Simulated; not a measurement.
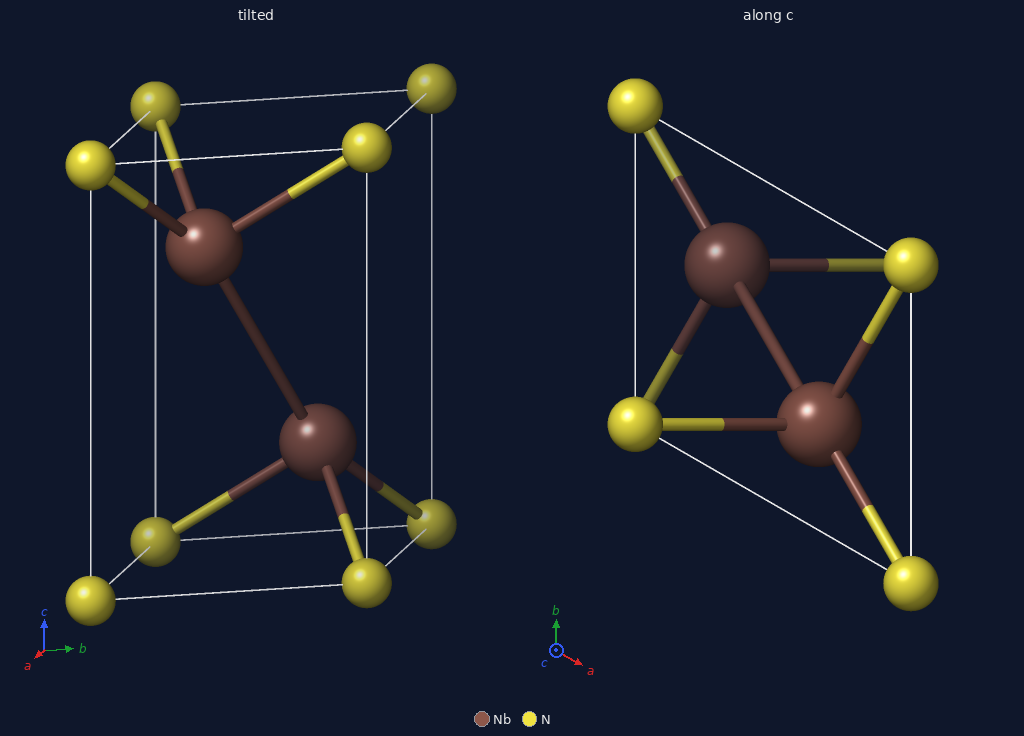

Shown here is a ball-and-stick view of the crystal, taken slightly off an axis and along the c axis. Lines trace the edges of the conventional unit cell. Cell: a = 3.14 Å, b = 3.14 Å, c = 4.85 Å, α = 90.00°, β = 90.00°, γ = 120.00°.

Origin of the cell: a structure listed in the Materials Project. Earlier steps of the study may have refined or changed the cell and positions. An electronic-structure calculation with the program was run on it.

Characterise what is shown.

Its composition is Nb$_{2}$N. It is primitive hexagonal, space group P-3m1 (No. 164). It has 3 atoms to the cell (2 Nb, 1 N). Within bonding distance, the neighbour counts come to Nb 15 and N 6.

Level of theory and settings: DFT PBE, scalar-relativistic, plane waves, PAW, a cutoff energy of 420 eV, k-point mesh 18×18×10, Gaussian smearing of 0.1 eV, no spin polarisation.

Is it conducting or gapped at this level?

No gap: in this calculation bands cross the Fermi level.

What are the atomic charges by Bader's partition?

Nb +0.85 e; N -1.70 e.

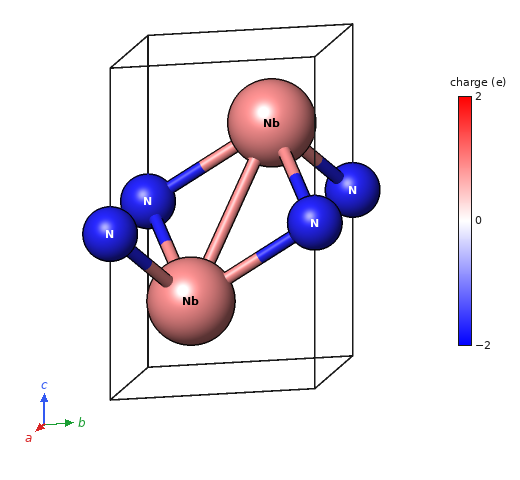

The atoms coloured by those charges. The run's cell of 3 atoms is drawn, so axes and origin can differ from the first picture.

Is the structure relaxed at this level of theory?

Yes. All forces vanish to within 0.01 eV/Å. The pressure is 0.0 GPa, close to zero.

Time and hardware: a run of the PBE single point behind this (3 atoms in its input) took 78 s on one thread of Intel Xeon at 2.7 GHz, with a peak memory of 0.8 GiB. The command was `dft run input.yaml --threads 1 --pin off --max-ram 2560MiB --backend cpu --events-out ev --progress --plain --runs-dir out`. The host was shared, and the program was a development build.
